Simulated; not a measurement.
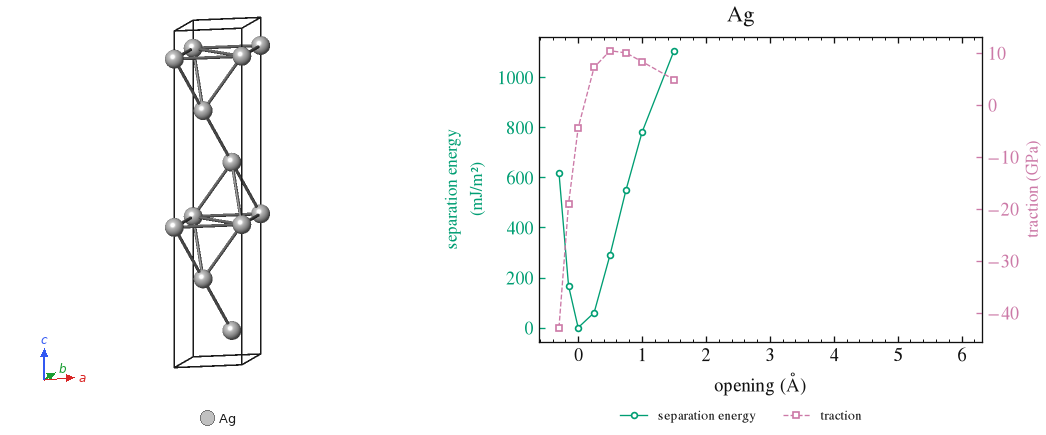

Plotted: separation energy and traction against opening for Ag, space group Fm-3m (No. 225). The cell is drawn beside the plot.

Starting cell:
```yaml
crystal:
  lattice:
    - [2.04310, -2.04310, 0.00000]
    - [2.04310, 0.00000, -2.04310]
    - [8.17240, 8.17240, 8.17240]
  atoms:
    - { symbol: Ag, position: [0.66667, 0.66667, 0.08332] }
    - { symbol: Ag, position: [0.00000, 0.00000, 0.91665] }
    - { symbol: Ag, position: [0.33333, 0.33333, 0.24998] }
    - { symbol: Ag, position: [0.66667, 0.66667, 0.58332] }
    - { symbol: Ag, position: [0.00000, 0.00000, 0.41665] }
    - { symbol: Ag, position: [0.33333, 0.33333, 0.74998] }
```

Computed with an electronic-structure code: rigid opening of a crystal across a plane by lengthening cell vector c along the normal, one cut a cell, unrelaxed, by plane-wave density functional theory with PAW datasets, free energies less that of the undisturbed cell; scalar-relativistic. Level: PBE, no spin polarisation.

- wave cutoff: 420 eV
- k mesh: 18×18×4
- occupations: Gaussian
- smearing width: 0.15 eV
- k shift: (0, 0, 0) (mesh steps)
- start: as given
- height of the cut: 0 (fraction of cell vector c)

The points at opening 2.00 Å, 3.00 Å, 4.50 Å and 6.00 Å are left out of the plot. What values does the calculation give there?

```json
{"opening (Å)": "2.00", "separation energy (mJ/m²)": "1285.8", "traction (GPa)": "2.54"}
{"opening (Å)": "3.00", "separation energy (mJ/m²)": "1417.0", "traction (GPa)": "0.51"}
{"opening (Å)": "4.50", "separation energy (mJ/m²)": "1445.1", "traction (GPa)": "0.05"}
{"opening (Å)": "6.00", "separation energy (mJ/m²)": "1447.9", "traction (GPa)": "0.01"}
```

Limits of the calculation: reference crystal is not relaxed.

Timing: 12 of the runs behind this (PBE single point; inputs of 6 atoms) took 9.5 to 28 s of wall time each (median 12 s), on 2 threads of Intel Xeon 6975P-C (Granite Rapids) or Intel Xeon Platinum 8175M (Skylake/Cascade Lake). Launch command: `dft run input.yaml --threads 2 --pin off --max-ram 5120MiB --backend cpu --events-out ev --progress --plain --runs-dir out`. The hosts were shared, and the program was a development build.
